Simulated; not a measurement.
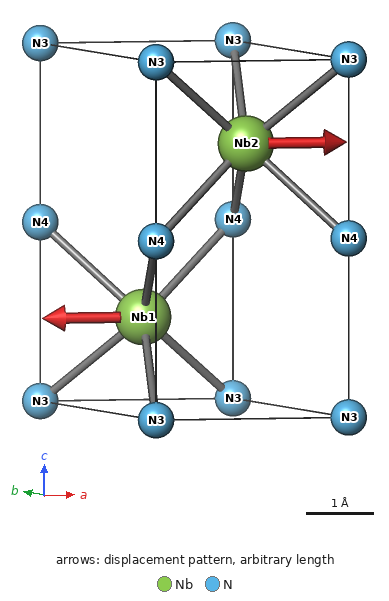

Phonons of a crystal of NbN relaxed at 18 GPa, space group P6₃/mmc (No. 194), at the zone centre. The optical levels lie at 202 (×2), 370, 522 (×2), 544 (×2), 703, 723 cm⁻¹. One mode is drawn. The red arrows give the relative displacements of the atoms. The picture is a ball-and-stick view of the cell of the calculation, seen from a free direction.

Computed with an electronic-structure code, DFT LDA, scalar-relativistic, plane waves, PAW. (plane-wave cutoff 420 eV; k-point mesh 18 × 18 × 8; occupations fermi dirac; smearing width 0.15 eV; target pressure 18 GPa; no spin polarisation)

The frequencies depend somewhat on the k-mesh and the smearing.

> Which of these frequencies is the drawn mode's?

The level at 202 cm⁻¹. This is the E₂g mode (doubly degenerate; one member of the set is drawn), the lowest optical level, Raman-active by symmetry. The N atoms stay at rest; all motion is along a; atoms of one kind move against one another, with no net shift of their sublattice.

The LDA phonon run behind this took 8 min on one thread of Intel Xeon at 2.5 GHz (Skylake/Cascade Lake), with a peak memory of 1.9 GiB. Launch command: `dft run input.yaml --threads 1 --pin off --max-ram 3072MiB --backend cpu --events-out ev --progress --plain --runs-dir out`. The host was shared, and the program was a development build.
